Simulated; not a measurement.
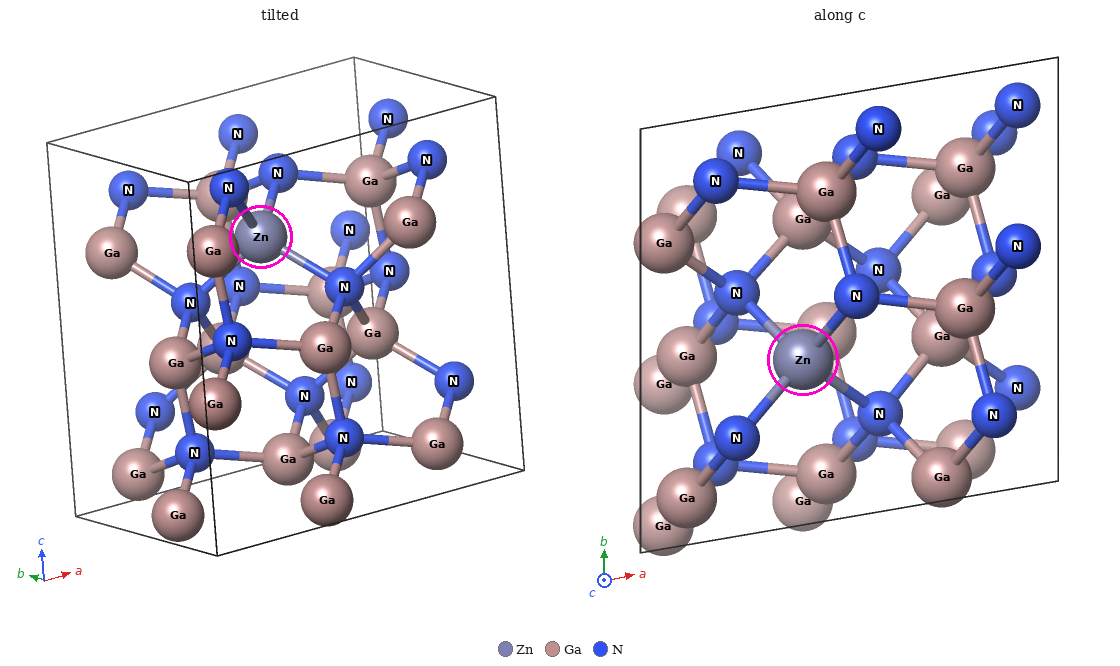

We look at a ball-and-stick model of the crystal slightly off an axis and along the c axis. The edges of the simulation cell are marked.

The composition is ZnGa17N18.

### What lies around Ga?

Four N in a tetrahedral arrangement.

### Identify the circled atom and its coordination.

It is the only zinc atom in the cell, bonded to four N in a tetrahedral arrangement.

### How far does the bonding extend?

The bonds build a three-dimensional framework.

Its origin is a structure listed in the Materials Project, repeated into a supercell with a point defect put in. The atoms were relaxed in a fixed cell with the program, DFT PBE, scalar-relativistic, plane waves, PAW.

Timing: the PBE relaxation behind this (36 atoms in its input) needed 61 s of wall time on 8 threads of Arm Neoverse V2, with a peak memory of 1.9 GiB. The host was shared, so the time is rough. The program was a development build.
